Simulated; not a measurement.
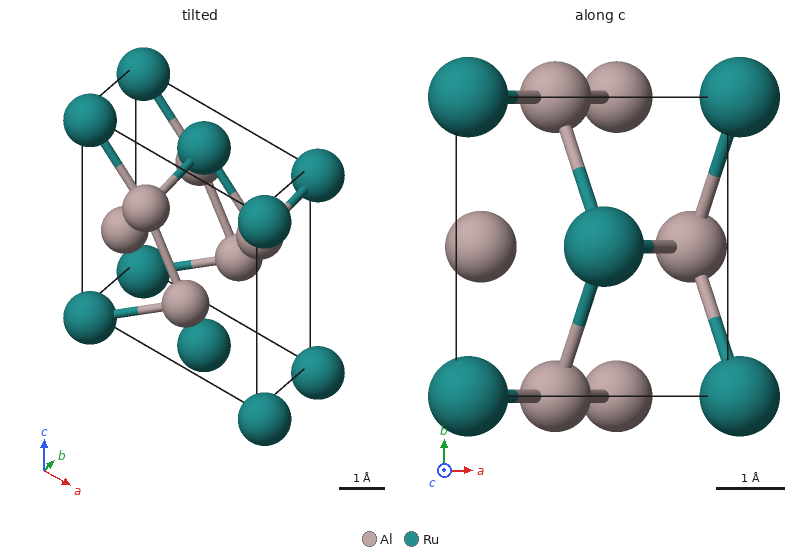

This ball-and-stick model is shown slightly off an axis and along the c axis. One conventional unit cell is framed, with atoms on its boundary repeated.

Cell dimensions are a = 4.55 Å, b = 4.46 Å, c = 4.55 Å, α = 90.00°, β = 117.03°, γ = 90.00°.

Read off the composition.

Al₂Ru. The cell holds 4 Al, 2 Ru, counting shared atoms by their share.

Identify the Bravais lattice.

Base-centred monoclinic.

Name the space group.

Cm (No. 8), with Al on 2a, Al on 2a and Ru on 2a.

The cell started as a structure listed in the Materials Project. The cell was then strained or its atoms displaced on purpose. A calculation with the program used it as input.

At this level of theory the cell isn't at rest (compressed, at 13 GPa and force components up to 2.8 eV/Å), so its distances can differ from those at equilibrium, the more so the softer the solid.

Cost: the PBEsol single point behind this (3 atoms in its input) took 15 s of wall time on one thread (processor not recorded). Launch command: `dft run input.yaml --threads 1 --pin off --max-ram 1331MiB --backend cpu --events-out ev --progress --plain --runs-dir out`. The program was a development build.
